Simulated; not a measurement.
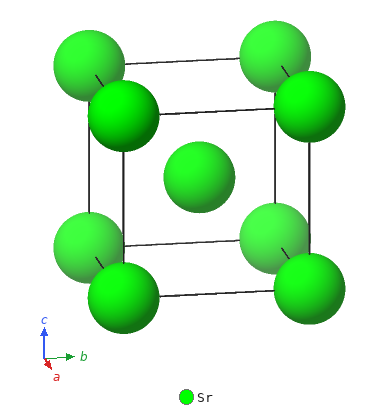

Structure drawing (spheres-only), viewed slightly off an axis. The parallelepiped is the conventional unit cell.

Cell parameters: a = 4.923 Å, b = 4.923 Å, c = 4.923 Å, α = 90.00°, β = 90.00°, γ = 90.00°.

Question: How many atoms does the box hold, once sharing is allowed for?

Answer: 2 (strontium), counting shared atoms by their share.

Question: State the lattice type.

Answer: Body-centred cubic.

Question: State the space group and its number.

Answer: Im-3m (No. 229), with Sr on 2a.

Starting structure: a measured structure from the Crystallography Open Database. The cell was then strained or its atoms displaced on purpose. It was run through an electronic-structure code as a DFT input.

Time and hardware: the PBEsol single point behind this needed 4.3 s on one thread of Arm Neoverse V1, with a peak memory of 0.33 GiB. The host was shared, and the program was a development build.
